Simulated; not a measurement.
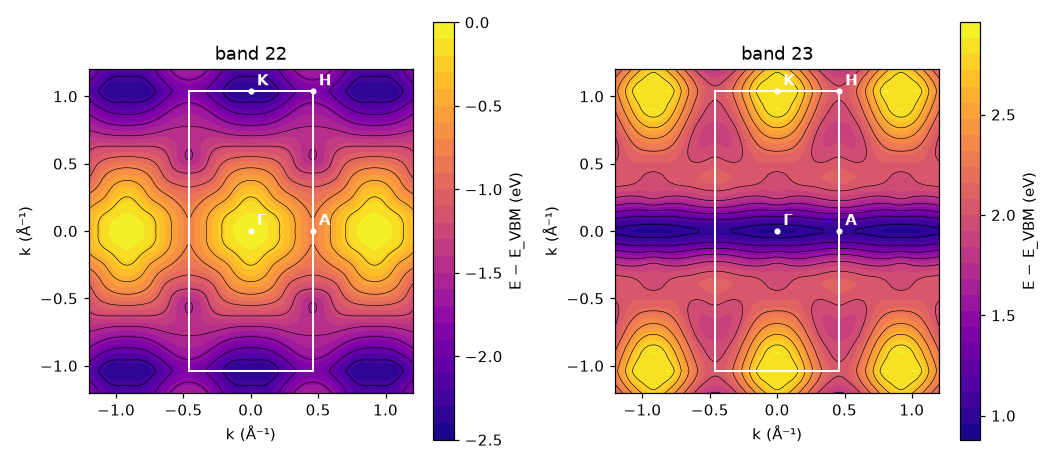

Two bands of CaZn2P2 (P-3m1) over the plane through Γ, A and K: the highest mostly filled and the lowest mostly empty one.

Level of theory: DFT PBEsol, scalar-relativistic, plane waves, PAW; levels and slopes on a dense k mesh at the converged density. No spin polarisation. The levels come from a k mesh of 24×24×14 points. Unrelaxed database geometry (residual pressure −3 GPa).

Question: Give both levels and their distance at the named points.

Answer:
| point | lower band (eV) | upper band (eV) | distance (eV) |
| --- | --- | --- | --- |
| Γ | 0.00 | 0.94 | 0.94 |
| A | −0.77 | 1.00 | 1.76 |
| K | −2.34 | 2.80 | 5.15 |
| H | −1.90 | 2.02 | 3.92 |

Question: Where are the band edges of the whole zone?

Answer: The valence band has one maximum at Γ, two bands meeting there, with masses of 0.098 and 0.45 mₑ along x, 0.099 and 0.45 mₑ along y and 0.58 mₑ along z; the conduction band has three equivalent minima at M, principal masses 0.13, 1.10 and 1.19 mₑ. The gap is indirect, 0.79 eV at this level of theory (semilocal functionals give gaps that are too small, and can reorder valleys that lie close).

Spin-orbit coupling, left out here, can split bands that meet at an edge and change their masses.

The run behind this (5 atoms in its input) took 98 s of wall time on 2 threads of Arm Neoverse N1, with a peak memory of 1.1 GiB. The command was `dft run input.yaml --threads 2 --pin off --max-ram 5120MiB --backend cpu --events-out ev --progress --plain --runs-dir out`. The host was shared, so the time is rough. The program was a development build.
